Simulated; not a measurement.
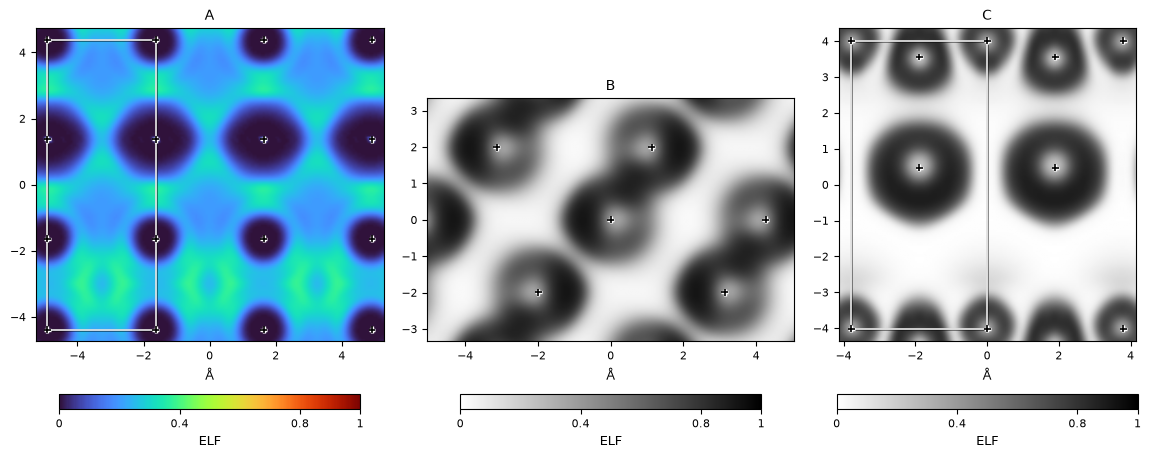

The electron localisation function of 3 systems, each on a plane through atoms (crosses mark nuclei in the plane).

All numbers below come from Kohn-Sham DFT of a periodic cell, PBEsol, all-electron PAW datasets made for the crystal.

System 1: P, the (110) plane of the conventional cell. Space group R-3m; a cell that goes back to a database of computed crystals (as listed there, or changed since), not necessarily the ambient phase.

```
P
1.0
     3.45145    0.00000    0.00000
    -1.72573    2.98904    0.00000
     0.00000    0.00000    9.38904
P
6
Direct
  0.66667 0.33333 0.10625
  0.33333 0.66667 0.43959
  0.00000 0.00000 0.77292
  0.00000 0.00000 0.22708
  0.66667 0.33333 0.56041
  0.33333 0.66667 0.89375
```

System 2: TiClO, the (100) plane of the conventional cell. Space group Pmmn; not relaxed (largest force 1.8 eV/Å).

System 3: TiPd2, the (010) plane of the conventional cell. Space group I4/mmm; a cell that goes back to a database of computed crystals (as listed there, or changed since), not necessarily the ambient phase; computed pressure about −8 GPa in this cell.

```
Pd Ti
1.0
     3.27480    0.00000    0.00000
     0.00000    3.27480    0.00000
     0.00000    0.00000    8.77647
Pd Ti
4 2
Direct
  0.00000 0.00000 0.34314
  0.50000 0.50000 0.84314
  0.00000 0.00000 0.65686
  0.50000 0.50000 0.15687
  0.00000 0.00000 0.00000
  0.50000 0.50000 0.50000
```

Which map belongs to which system?

Panel A is system 3, TiPd2: the plane holds Pd and Ti. Pd–Pd (2.75 Å): the ELF is about 0.25 at the midpoint (no shared electron pair shows on this line). Panel B is system 1, P: the plane holds P. P–P (2.29 Å): the ELF peaks at about 0.85 between the atoms. Panel C is system 2, TiClO: the plane holds Ti, Cl and O. Ti–O (1.95 Å): the ELF peaks at about 0.80 in the valence shell of O, 0.6 Å from its nucleus, and is about 0.20 at the midpoint; no localised pair shows between them.

Cost: 3 timed runs behind this (inputs of 2 to 6 atoms) took 5.5 s to 1.8 min of wall time each, on 1 to 4 threads of AMD EPYC 7R43 (Zen 3) or Intel Xeon at 2.5 GHz (Skylake/Cascade Lake). Launch command of the longest: `dft run input.yaml --threads 2 --pin off --max-ram 8192MiB --backend cpu --events-out ev --progress --plain --runs-dir out`. The hosts were shared with other jobs. The program was a development build.
